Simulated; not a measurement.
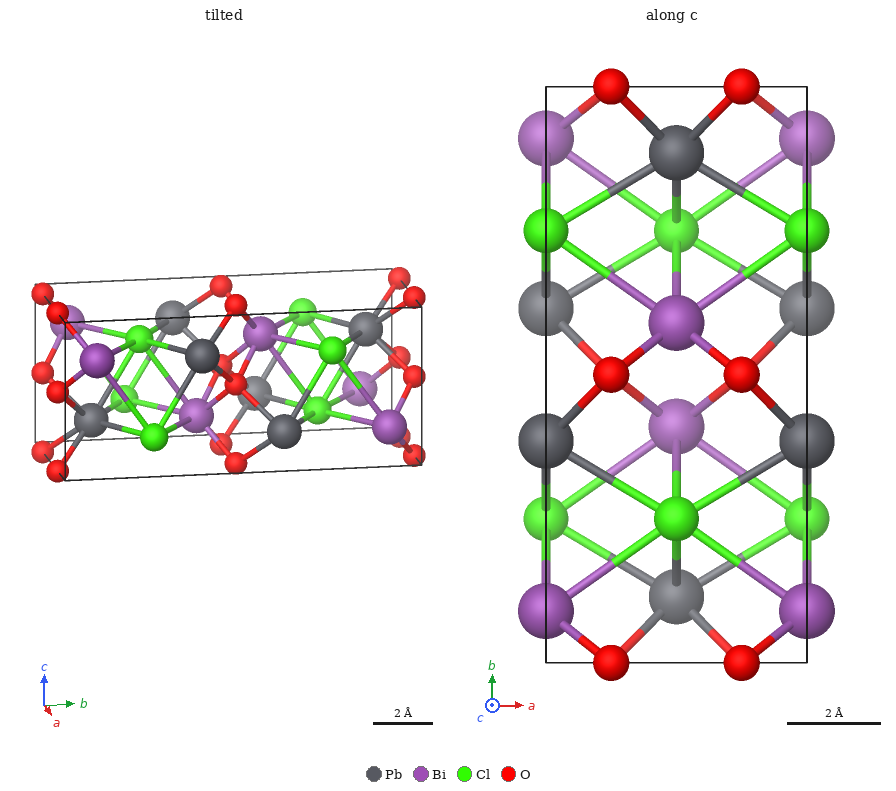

View slightly off an axis and along the c axis, drawn as a ball-and-stick model. The edges of the conventional unit cell are marked. Cell: a = 5.64 Å, b = 12.46 Å, c = 5.59 Å, α = 90.00°, β = 90.00°, γ = 90.00°.

Note that this is a structure as deposited in the Crystallography Open Database, scaled to 100.9 % of the listed volume, and that it hasn't been relaxed. The program was used for an electronic-structure calculation on it.

Question: Give a description of the structure.

Answer: The stoichiometry is BiPbClO2. The lattice is base-centred orthorhombic and the space group Cmcm (No. 63). One cell contains 4 Bi, 4 Pb, 4 Cl, 8 O, 20 atoms in all. Each Pb atom is coordinated by four Cl and four O (about 3.3 Å to Cl, 2.4 Å to O). Around each Bi lie four Cl and four O (about 3.4 Å to Cl, 2.3 Å to O). Cl is linked to four Pb and four Bi in a cubic arrangement (about 3.3 Å to Pb, 3.4 Å to Bi). Around each O lie two Pb and two Bi in a distorted tetrahedral arrangement (about 2.4 Å to Pb, 2.3 Å to Bi). The bonds build a three-dimensional framework.

Theory: DFT, PAW plane waves, r2SCAN. Numerical settings: a basis cut at 500 eV, k-points about 0.24 Å⁻¹ apart, cold smearing of 0.078 eV, no spin polarisation.

Question: Classify it as metallic or gapped, with the value.

Answer: A semiconductor at this level, with a gap of 2.36 eV on the k-mesh.

Question: What are the atomic charges by Bader's partition?

Answer: Bi +1.83 e; Pb +1.37 e; Cl -0.77 e; O -1.22 e.

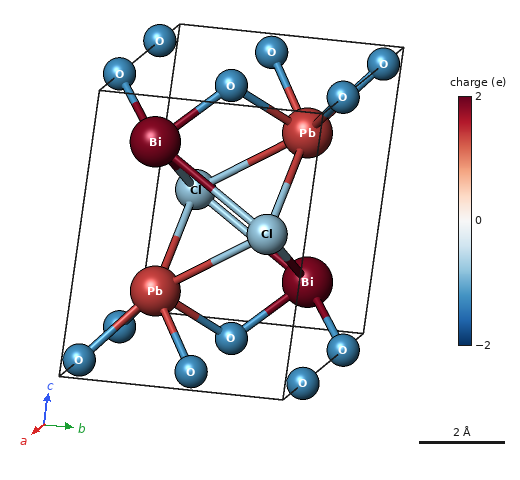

The atoms coloured by those charges. The run's cell of 10 atoms is drawn, so axes and origin can differ from the first picture.

Question: Does this geometry sit at a stationary point of the energy?

Answer: No. The largest force is 1.20 eV/Å, on Bi. The pressure is -2.7 GPa, so the cell would contract.

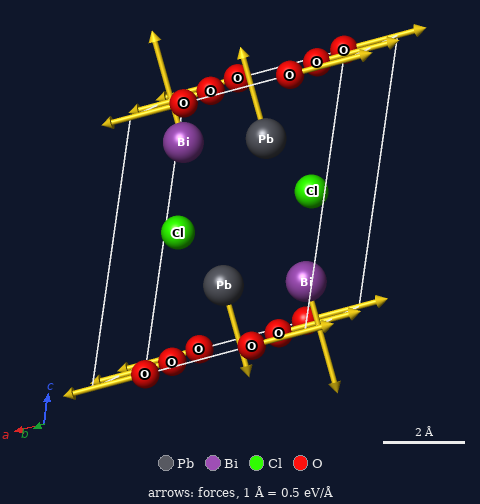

The forces as arrows. The run's cell of 10 atoms is drawn, so axes and origin can differ from the first picture.

The run behind this (10 atoms in its input) took 2.5 min of wall time on one thread (processor not recorded). The program was a development build.
